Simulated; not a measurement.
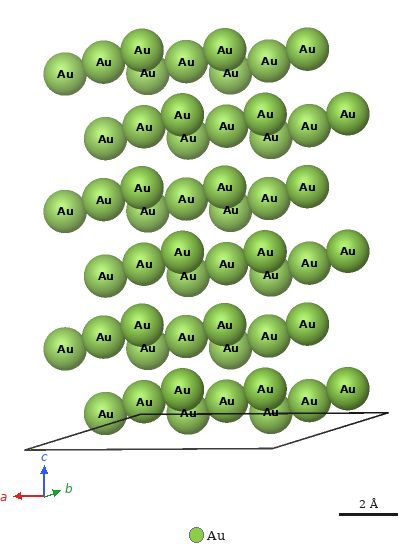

This is a (0 0 1) slab of Au as cut from the relaxed bulk. The picture is a spheres-only view of the 3 × 3 repeat of the cell, outlined in the plane, without the vacuum, seen from a free direction.

All numbers below come from DFT r2SCAN, scalar-relativistic, plane waves, PAW. Set-up: plane-wave cutoff 500 eV; occupations gaussian; smearing width 0.1 eV; no spin polarisation. The k-mesh is chosen for each cell (12×12×7, 12×12×1).

The variant: The atoms of the slab are relaxed at the bulk's in-plane cell.

### What is the effect?

The surface energy (mean of the two faces) falls from 0.81 to 0.80 J/m². The top spacing, between the Au and Au planes, goes from 2.43 to 2.47 Å (+1.4 %), the bottom one (Au to Au) from 2.43 to 2.47 Å (+1.4 %). The work function of the top face goes from 5.17 to 5.20 eV. The lattice vectors keep their values. The largest moves relative to the structure's centre, 0.031 Å, are those of Au atoms. Near-neighbour distances before and after: Au–Au 2.950 → 2.932 to 2.978 Å.

Wall times, where recorded: r2SCAN single point (2 runs, 2 to 6 atoms), 1.7 to 16 s each; r2SCAN relaxation (6 atoms), 53 s. They ran on 2 threads of Intel Xeon 6975P-C (Granite Rapids). The times give a sense of scale, and aren't a controlled comparison. The hosts were shared, and the program was a development build.
